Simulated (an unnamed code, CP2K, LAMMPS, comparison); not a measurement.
System: SiC (6H hexagonal), space group P6_3mc (No. 186).

Computed with the unnamed code: density functional and related methods for the ideal system with static nuclei, beside a published experiment.

- measurement temperature: 300 K

The measurement: synchrotron powder XRD; unreacted SiC recovered after laser heating in water at about 42 GPa.

Settings: LDA: 420 eV, k mesh 12×12×2, own relaxed cell; PBE: 420 eV, k mesh 12×12×2, own relaxed cell; PBE+D3(BJ): 420 eV, k mesh 12×12×2, own relaxed cell; PBEsol: 420 eV, k mesh 12×12×2, own relaxed cell; r2SCAN: 500 eV, k mesh 12×12×2, own relaxed cell.

What does the calculation give for the volume of the conventional cell by several levels of theory beside the measured value? The cases: LDA; PBE; PBE+D3(BJ); PBEsol; r2SCAN.

The measured value is 124.4 ± 0.3 Å³. About equally near: PBEsol; r2SCAN. From nearest to farthest: PBEsol 124.0 (−0.3 %); r2SCAN 124.0 (−0.3 %); PBE+D3(BJ) 123.3 (−0.9 %); PBE 126.0 (+1.3 %); LDA 121.7 (−2.2 %) (values in Å³). The measurement lies within the span of the levels: LDA falls short and PBE overshoots, the usual pattern of over- and underbinding.

```tsv
source	cell volume (Å³)
LDA	121.7
PBE	126.0
PBE+D3(BJ)	123.3
PBEsol	124.0
r2SCAN	124.0
measured	124.4
```

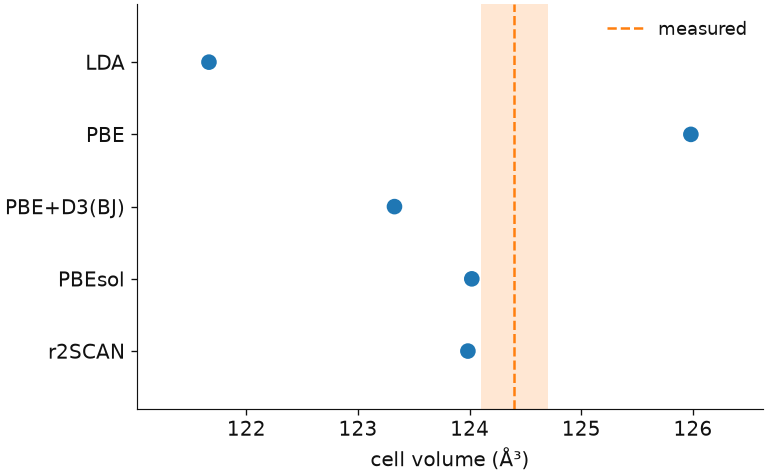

The band shows the stated uncertainty of the measurement.

Caveats: about the measurement: unreacted SiC in a mixed-phase sample recovered from 42 GPa and 1800 K; about the measurement and the calculation: same conventional hexagonal cell with six formula units; measured at 300 K, computed for static nuclei; runs made as convergence tests (coarser mesh, lower cutoff, thinner slab) are left out here.

Notes kept with the whole set of runs made for this paper; some concern runs or levels that aren't shown here:
- Warning in the output of PBE, cutoff lowered to 240 eV probe on 6×6×2, PBE, cutoff lowered to 240 eV relax on 12×12×2, PBE, cutoff lowered to 240 eV tight on 12×12×2: Warning: basis.ecutwfc = 240 eV is below the records' recommended 420 eV, and the density's cutoff is lower with it unless basis.ecutrho_ratio is high enough to keep the records' density cutoff: compare with a run at a higher cutoff
- Levels with a program named in square brackets are cheap methods (force fields, semi-empirical and tight-binding models, small bases), run as shipped; force fields were fitted by their makers to measured properties of such substances, so their agreement is no prediction.
- The levels marked 'coarse k mesh' or 'cutoff lowered' are unconverged on purpose, to show what the saving costs.
- The runs used are flagged as follows: the cutoff lies below the one recommended for the datasets (PBE, cutoff lowered to 240 eV probe on 6×6×2, PBE, cutoff lowered to 240 eV relax on 12×12×2, PBE, cutoff lowered to 240 eV tight on 12×12×2).
- A check of the database entry that serves as start cell says: an axis about 0.5 % long against later determinations. It is no reference to that extent; relaxed levels don't depend on it.
- Finished on this crystal but giving none of the quantities compared: G0W0 on PBE, dielectric-dependent PBE0, r2SCANh.
- A G0W0 on PBE run 'gw' ended as timeout; a repeat with other settings finished and is the one used.
- A PBE, coarse k mesh run 'elastic' ended as refused; a repeat with other settings finished and is the one used.

Cost of the runs behind this (inputs of 12 atoms), wall time on 1 to 4 threads of various Arm Neoverse and Intel Xeon processors, for example: PBE single point in the unnamed code (8 runs), 0.69 to 5.2 s each on 1 to 2 threads; r2SCAN single point in the unnamed code, 3.6 s on 4 threads; PBEsol cell relaxation in the unnamed code (2 runs), 8.5 to 13 s each on 4 threads; LDA cell relaxation in the unnamed code, 20 s on 4 threads; r2SCAN cell relaxation in the unnamed code, 41 s on 4 threads. The times give a sense of scale, and aren't a controlled comparison. The hosts were shared with other jobs. The unnamed code was a development build.
